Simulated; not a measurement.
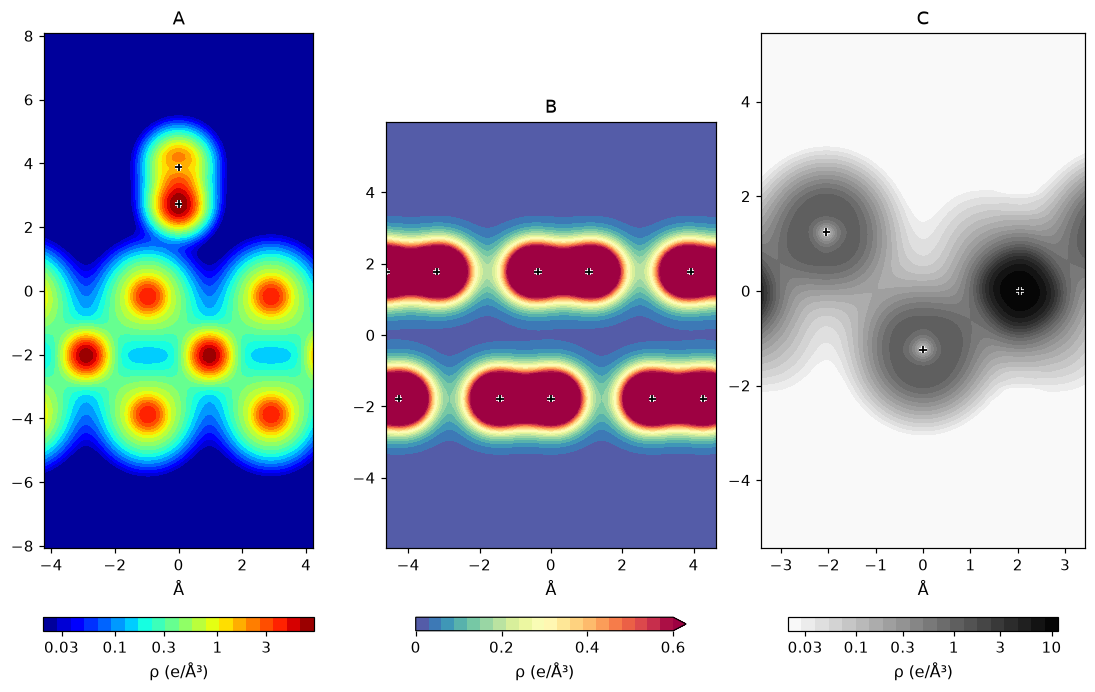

The valence pseudo-density of 3 systems, each on a plane through atoms (crosses mark nuclei in the plane).

The calculation used DFT PBE+D3(BJ), scalar-relativistic, plane waves, PAW.

System 1: Hf4Te8CO (slab), the (11̄0) plane of the calculation cell, a cut from vacuum to vacuum. A point of a scan over the structure, not its minimum; not relaxed (largest force 1.8 eV/Å); PAW files of the earlier set (soft_1).

```
CELL_PARAMETERS angstrom
7.73104 0.00000 0.00000
-3.86552 6.69527 0.00000
0.00000 0.00000 22.65913
ATOMIC_POSITIONS crystal
Hf 0.00000 0.00000 0.25838
Hf 0.00000 0.50000 0.25838
Hf 0.50000 0.00000 0.25838
Hf 0.50000 0.50000 0.25838
Te 0.16667 0.33333 0.34022
Te 0.16667 0.83333 0.34022
Te 0.66667 0.33333 0.34022
Te 0.66667 0.83333 0.34022
Te 0.16667 0.33333 0.17653
Te 0.16667 0.83333 0.17653
Te 0.66667 0.33333 0.17653
Te 0.66667 0.83333 0.17653
O 0.33333 0.41667 0.46821
C 0.33333 0.41667 0.51896
```

System 2: C (slab), the (110) plane of the calculation cell, a cut from vacuum to vacuum. A point of a scan over the structure, not its minimum; PAW files of the earlier set (soft_1).

```xyz
4
Lattice="2.4657 0.0000 0.0000 -1.2328 2.1353 0.0000 0.0000 0.0000 17.5001" Properties=species:S:1:pos:R:3 pbc="T T T"
C     1.2328    0.7118    4.5000
C     0.0000    1.4236    4.5000
C     1.0274    1.0677    8.0600
C    -0.2055    0.3559    8.0600
```

System 3: PtS2 (slab), the (110) plane of the calculation cell, a cut from vacuum to vacuum. PAW files of the earlier set (soft_1).

Match each panel to its system.

Answer. Panel A is system 1, Hf4Te8CO: the plane holds O and C. C–O (1.15 Å): ρ is about 4 e/Å³ halfway. Panel B is system 2, C: the plane holds C. C–C (1.42 Å): ρ is about 2 e/Å³ halfway. Panel C is system 3, PtS2: the plane holds S and Pt. Pt–S (2.39 Å): ρ is about 0.67 e/Å³ halfway.

Wall-clock times: PBE+D3(BJ) cell relaxation (3 atoms), 16 s on one thread; PBE+D3(BJ) single point (2 runs, 4 to 14 atoms), 41 s to 3.1 min each on 1 to 2 threads. They ran on various Arm Neoverse and Intel Xeon processors. Launch command of the longest: `dft run input.yaml --threads 2 --pin off --max-ram 6144MiB --backend cpu --events-out ev --progress --plain --runs-dir out`. This isn't a like-for-like benchmark. The hosts were shared, and the program was a development build.
